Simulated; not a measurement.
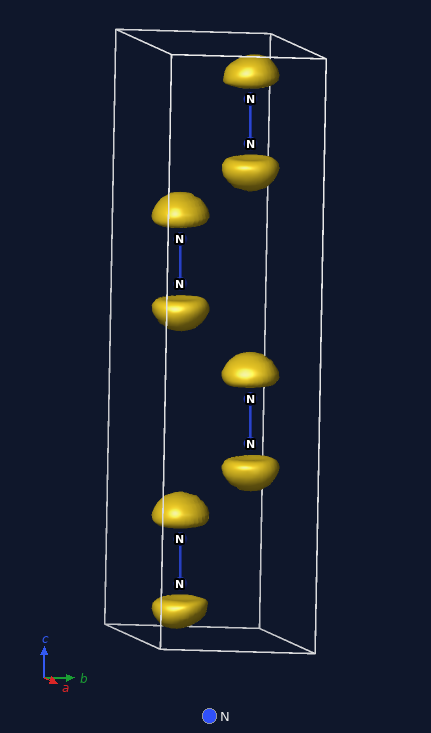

*N. Isosurface of the electron localisation function at 0.9 (yellow), seen slightly off an axis. Core shells and regions of very low density are left out. Sticks mark near contacts.*

Space group P-1; a cell that goes back to a database of computed crystals (as listed there, or changed since), not necessarily the ambient phase.

All numbers below come from an electronic-structure code, DFT PBE+D3(BJ), scalar-relativistic, plane waves, PAW.

In a PAW calculation such maps are meaningful between the atoms, not at the nuclei.

```
N
1.0
     3.81655    0.00000    0.00000
     1.90828   -3.30523    0.00000
     0.76331    0.00000  -14.82904
N
8
Cartesian
  2.2899 -1.1017 -1.3026
  2.2899 -1.1017 -8.7171
  2.2899 -1.1017 -2.4047
  2.2899 -1.1017 -9.8192
  4.1982 -2.2035 -12.4244
  4.1982 -2.2035 -5.0098
  4.1982 -2.2035 -13.5265
  4.1982 -2.2035 -6.1119
```

**Describe the localisation domains.**

The ELF exceeds this value in eight lobes on N, pointing away from the bonds (lone pairs), counted in one cell of 8 atoms. Any copies at cell faces, edges or corners count once.

Values along some short contacts:
N–N (1.10 Å): the ELF peaks at about 0.85 between the atoms (inside overlapping PAW spheres, so only a guide): a multiple bond.

**Does the calculation make it a metal, or give it a gap?**

It is gapped, with a Kohn–Sham gap of 7.0 eV on the k-point mesh, an upper bound to the gap of this method.

A run of the PBE+D3(BJ) single point behind this (8 atoms in its input) took 10 s of wall time on 2 threads of Arm Neoverse V1, with a peak memory of 0.51 GiB. The command was `dft run input.yaml --threads 2 --pin off --max-ram 5120MiB --backend cpu --events-out ev --progress --plain --runs-dir out`. The host was shared, so the time is rough. The program was a development build.
